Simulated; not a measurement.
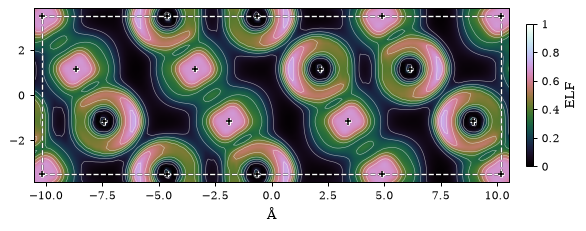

The ELF on a plane through atoms (crosses mark nuclei in the plane).

All numbers below come from an electronic-structure code, Kohn-Sham DFT of a periodic cell, LDA, built-in PAW.

Candidates:
A. TePt, a = 4.04 Å, b = 4.04 Å, c = 20.38 Å, α = 90.00°, β = 90.00°, γ = 120.00°. Space group R-3m; not relaxed (largest force 0.7 eV/Å); computed pressure about −9 GPa in this cell.
B. AlN, a = 3.27 Å, b = 3.27 Å, c = 4.13 Å, α = 90.00°, β = 90.00°, γ = 120.00°. Space group P6₃/mmc; a cell that goes back to a database of computed crystals (as listed there, or changed since), not necessarily the ambient phase.

Q: Which candidate gave the map?

A: Candidate A: TePt on the (110) plane of the conventional cell, which holds Pt and Te. Te–Pt (2.64 Å): the ELF is about 0.45 at the midpoint.

Run times: of two timed runs behind this (LDA single point; inputs of 4 atoms), the shorter took 1.2 s of wall time and the longer 13 s, on one thread of Intel Xeon at 2.3 GHz. The hosts were shared, and the program was a development build.
